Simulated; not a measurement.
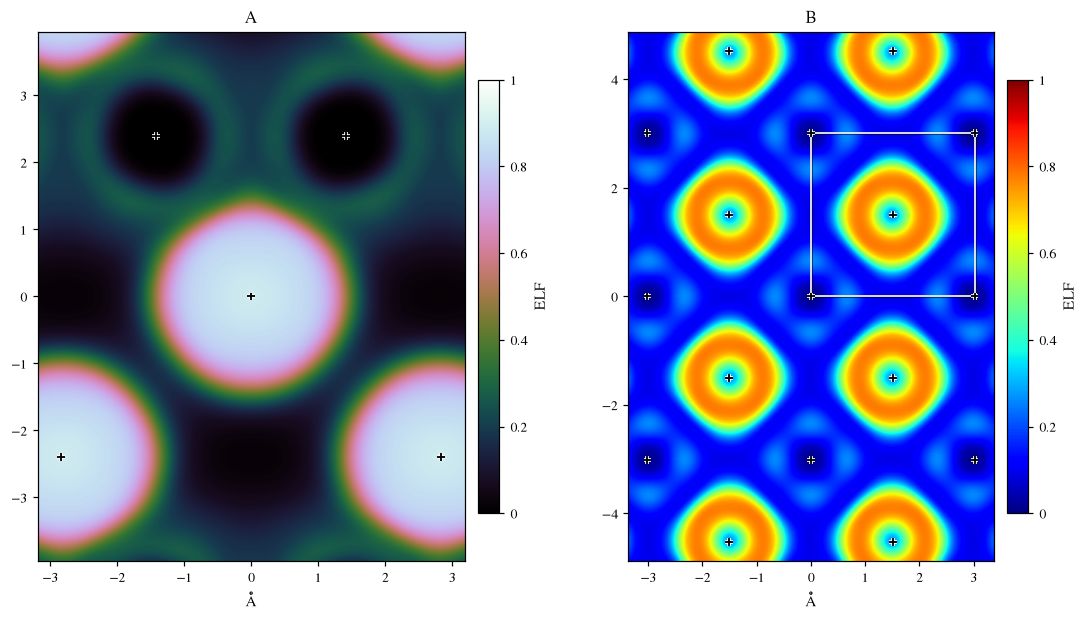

The electron localisation function of 2 systems, each on a plane through atoms (crosses mark nuclei in the plane).

These are results of Kohn-Sham DFT of a periodic cell, PBEsol, all-electron PAW datasets made for the crystal, not measurements.

System 1: CoO, the (001) plane of the conventional cell. Space group I4/mmm; computed pressure about −9 GPa in this cell; site moments Co: +2.5 μB (×2) in one cell of 4 atoms, with smaller moments on other sites: O (up to +0.34 μB) (parallel moments (a ferromagnetic arrangement) in this solution); spin-polarised.

System 2: TePd, the (110) plane of the conventional cell. Space group P6₃/mmc.

```
CELL_PARAMETERS angstrom
4.15210 0.00000 0.00000
-2.07605 3.59582 0.00000
0.00000 0.00000 5.67190
ATOMIC_POSITIONS crystal
Te 0.66667 0.33333 0.75000
Te 0.33333 0.66667 0.25000
Pd 0.00000 0.00000 0.50000
Pd 0.00000 0.00000 0.00000
```

Match each panel to its system.

Panel A is system 2, TePd: the plane holds Te and Pd. Te–Pd (2.79 Å): the ELF is about 0.45 at the midpoint. Panel B is system 1, CoO: the plane holds Co and O. Co–O (2.13 Å): the ELF peaks at about 0.80 in the valence shell of O, 0.6 Å from its nucleus, and is about 0.15 at the midpoint (no shared electron pair shows on this line).

Of two timed runs behind this (inputs of 2 to 4 atoms), the shorter needed 6.8 s of wall time and the longer 17 s, on 2 threads of AMD EPYC 9R45 (Zen 5) or Arm Neoverse V2. For example: PBEsol band structure, 17 s. Launch command of the longer: `dft run input.yaml --threads 2 --pin off --max-ram 6144MiB --backend cpu --events-out ev --progress --plain --runs-dir out`. The hosts were shared with other jobs. The program was a development build.
